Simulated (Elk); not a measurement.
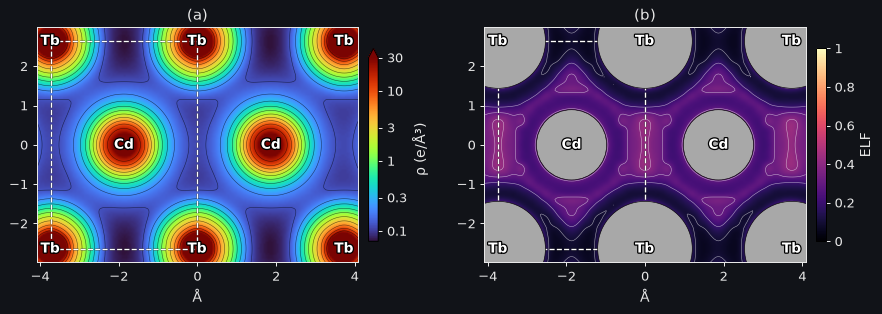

The picture shows: TbCd. (a) electron density; (b) electron localisation function on the (011̄) plane of the conventional cell. Grey discs cover the atomic cores in the ELF map.

Space group Pm-3m; the SCF solution may not be the lowest one; no Hubbard U on the f states and no spin–orbit coupling; spin-polarised.

Level of theory: DFT, PBE, all-electron APW+lo, Dirac cores, scalar-relativistic bands in Elk 11.2.3 (patched build).

### Interpret the plot.

The plane passes through Tb and Cd nuclei.
Tb–Cd (3.23 Å): ρ at the midpoint is about 0.14 e/Å³; the ELF is about 0.15 at the midpoint: no shared electron pair shows on this line.
Between the atoms the lowest density in this plane is 0.07 e/Å³.

Cost: the Elk run behind this (2 atoms in its input) took 6.2 min on one thread of Arm Neoverse N1. Launch command: `OMP_NUM_THREADS=1 elk`. The host was shared, so the time is rough.
